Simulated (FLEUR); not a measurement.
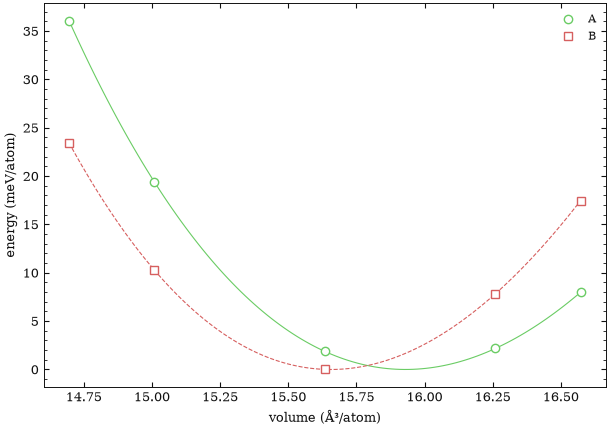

Plotted: energy against volume, with one curve for each functional, for TiAl₃ (space group I4/mmm). The labels are replaced by letters. In alphabetical order the cases are: PBE; r2SCAN.

Calculation (FLEUR MaX-R8.1 (later development tree)): all-electron LAPW DFT, no spin polarisation; energies at scaled volumes of the given cell, shape and fractions fixed, counted from the fit's minimum, third-order Birch-Murnaghan fit. All runs: no spin polarisation.

k mesh 10×10×10; occupations Fermi–Dirac; smearing width 0.05 eV; potentials all electron.

Which letter stands for which functional?

A: PBE; B: r2SCAN.

Caveats: the atomic fractions, and in a volume scan the shape, are frozen while scaling, which makes layered, chain and framework solids too stiff.
